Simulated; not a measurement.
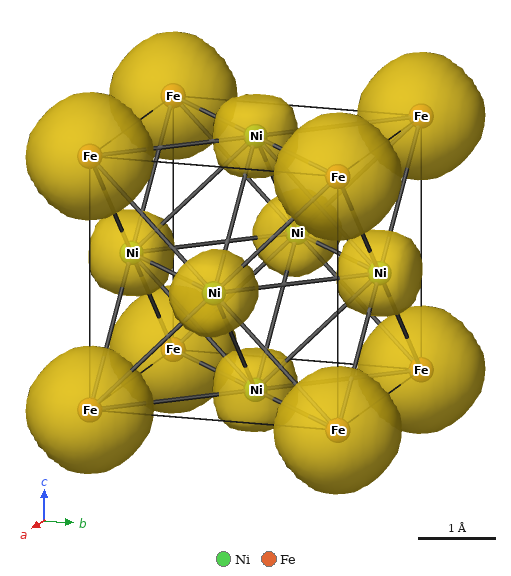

FeNi₃. Isosurface of the spin density at +0.2 e/Å³ (yellow), seen slightly off an axis. Sticks mark near contacts.

Space group Pm-3m; computed pressure about 10 GPa in this cell; spin-polarised.

Method: Kohn-Sham DFT of a periodic cell, PBEsol, built-in PAW.

```
Ni Fe
1.0
     3.44133    0.00000    0.00000
     0.00000    3.44133    0.00000
     0.00000    0.00000    3.44133
Ni Fe
3 1
Direct
  0.50000 0.50000 0.00000
  0.50000 0.00000 0.50000
  0.00000 0.50000 0.50000
  0.00000 0.00000 0.00000
```

Q: Describe the spin distribution.

A: The largest spin moments sit on Fe: +2.8 μB in one cell of 4 atoms, with smaller moments on other sites: Ni (up to +0.65 μB): parallel main moments (a ferromagnetic arrangement) in this solution. The cell of the calculation (4 atoms) carries 4.6 μB of net spin moment.

A run of the PBEsol cell relaxation behind this (4 atoms in its input) took 60 s of wall time on one thread of Intel Xeon at 2.3 GHz, with a peak memory of 0.46 GiB. The host was shared, so the time is rough. The program was a development build.
